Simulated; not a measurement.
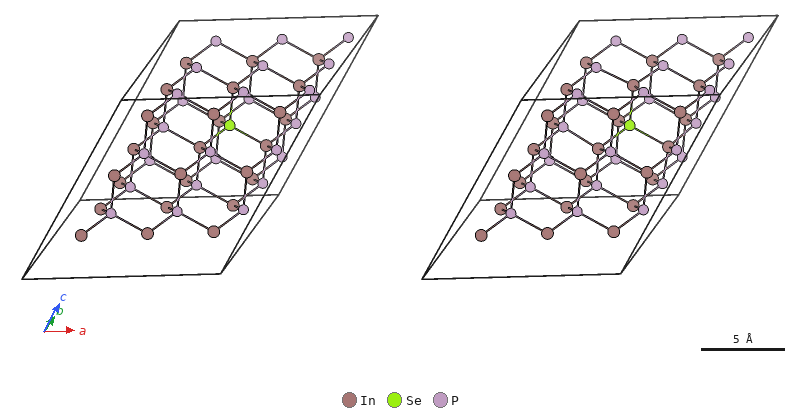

Two geometries of a defect cell of composition In$_{27}$P$_{26}$Se (cell charge +1), drawn at one scale. One is the start of a relaxation, the other its converged end. The picture is a ball-and-stick view of the cell of the calculation (origin shifted), seen from a free direction.

Level of theory: DFT, PBE, plane-wave PAW, default files, scalar-relativistic. (plane-wave cutoff 420 eV; k-point mesh 2 × 2 × 2; occupations fermi dirac; smearing width 0.01 eV; no spin polarisation; atoms relaxed in a fixed cell; force threshold 0.03 eV/Å; at most 40 steps)

Which geometry has the lower energy?

The right one is the relaxed one. The largest moves, 0.16 Å, are those of In atoms. By element the largest moves are In 0.16 Å, P 0.03 Å. Se stays in place. The cell stays as it was. Near-neighbour distances that change, for instance: In–Se 2.538 → 2.696 Å, In–P 2.538 → 2.514 Å. Bond angles that change, for instance: In–P–In 109.5° → 105.2°, Se–In–P 109.5° → 105.9°, P–In–P 109.5° → 112.8°. The energy falls by 0.532 eV per cell of the calculation in 2 accepted moves (3 points after the start). Largest force component: 0.98 eV/Å at the start, 0.029 eV/Å at the end. 1 step only repeated the SCF at the same geometry. The run took 70 s on 4 threads of AMD EPYC 9R14 (Zen 4), with other jobs on the host, peak memory 6.5 GiB.

Limits of the set-up: the cell is charged, on a uniform background, and energies carry no finite-size correction.
